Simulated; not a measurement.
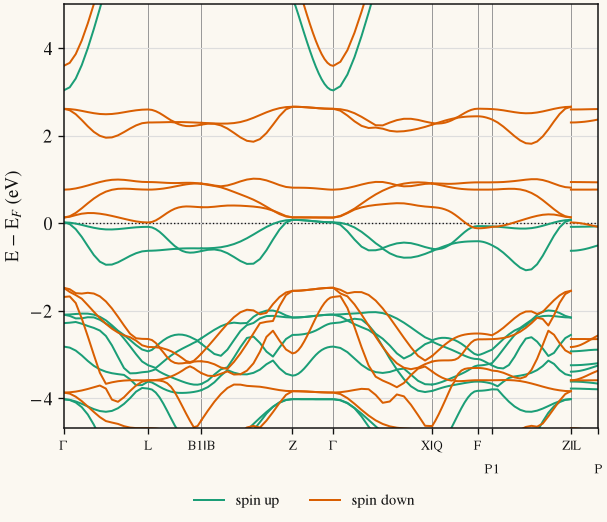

Band structure. Energies are counted from the Fermi level.

> Which system does the plot belong to?
A. TaAs, space group I4_1md (No. 109), 4 atoms in the primitive cell (a = 3.444 Å, c = 11.736 Å (tetragonal axes)); LDA+U
B. NaFeO2, space group R-3m, 4 atoms in the primitive cell (a = 3.018 Å, c = 16.011 Å (hexagonal axes)); PBE
C. NiAs-type PtSb, space group P6_3/mmc (No. 194), 4 atoms in the cell (a = 4.120 Å, c = 5.470 Å (hexagonal axes)); PBEsol

B. A metal: bands cross the Fermi level along this path. A rhombohedral lattice: the path Γ–L–B1|B–Z–Γ–X|Q–F–P1–Z|L–P runs through the special points of its Brillouin zone.

PBE, built-in PAW, collinear spin, ferromagnetic start, no spin-orbit coupling, 10×10×10 k mesh, 420 eV cutoff, Fermi-Dirac smearing of 0.05 eV.

The run ends ferromagnetic, with 4.85 μB a cell. A cell with one magnetic atom can't hold antiferromagnetic order, which such compounds often take. Semilocal functionals often make such compounds metallic where correlation or magnetic order opens a gap, which also shifts bond lengths. The k mesh is thin for a metal, so its Fermi level is uncertain. The cell is at 5 GPa in this functional. The cell is a database's computed one. In reduced coordinates of the cell that was run, L is (0.5, 0, 0), B1 is (0.5, 0.184, −0.184), B is (0.816, 0.5, 0.184), Z is (0.5, 0.5, 0.5), X is (0.342, 0, −0.342), Q is (0.658, 0.342, 0), F is (0.5, 0.5, 0), P1 is (0.658, 0.658, 0.184) and P is (0.816, 0.342, 0.342).

Run times: 3 timed runs behind this (inputs of 4 atoms) needed 8.3 to 39 s of wall time each, on 1 to 2 threads of various Arm Neoverse and Intel Xeon processors. Of these: PBE band structure, 8.3 s on 2 threads; LDA+U band structure, 29 s on 2 threads. This isn't a like-for-like benchmark. The hosts were shared with other jobs. The program was a development build.
